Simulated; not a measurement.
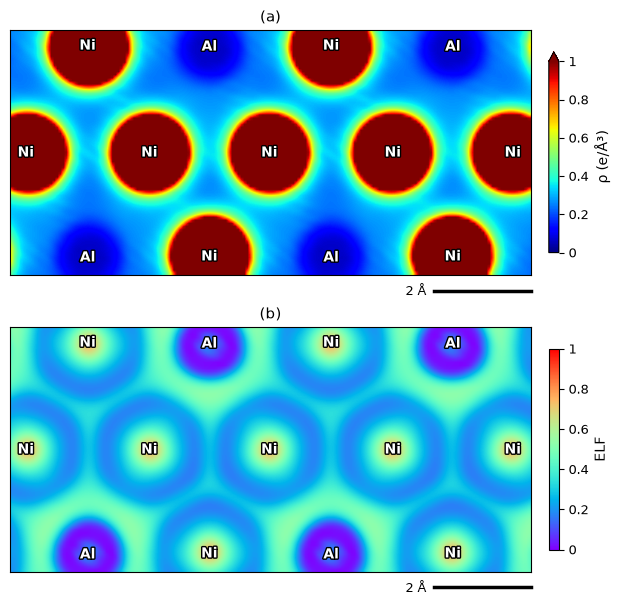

Figure. AlNi3. (a) valence pseudo-density; (b) electron localisation function on the (001) plane of the conventional cell.

Space group P6₃/mmc; a cell that goes back to a database of computed crystals (as listed there, or changed since), not necessarily the ambient phase; computed pressure about 7 GPa in this cell; spin-polarised.

All numbers below come from DFT PBE, scalar-relativistic, plane waves, PAW.

In a PAW calculation such maps are meaningful between the atoms, not at the nuclei.

Interpret the plot.

Answer. The plane passes through Al and Ni nuclei. Ni–Ni (2.47 Å): ρ at the midpoint is about 0.35 e/Å³; the ELF is about 0.25 at the midpoint: no shared electron pair shows on this line. Al–Ni (2.50 Å): ρ is about 0.3 e/Å³ halfway; the ELF is about 0.40 at the midpoint. Ni–Ni (2.54 Å): ρ is about 0.33 e/Å³ halfway; the ELF is about 0.30 at the midpoint: no localised pair shows between them. Between the atoms the lowest density in this plane is 0.23 e/Å³. The features right at Ni lie inside the PAW spheres, where the map follows smoothed inner orbitals and isn't to be read closely.

Cost: the PBE single point behind this (8 atoms in its input) took 3.1 min of wall time on 2 threads of Intel Xeon at 2.5 GHz (Skylake/Cascade Lake), with a peak memory of 1.1 GiB. Launch command: `dft run input.yaml --threads 2 --pin off --max-ram 5120MiB --backend cpu --events-out ev --progress --plain --runs-dir out`. The host was shared, and the program was a development build.
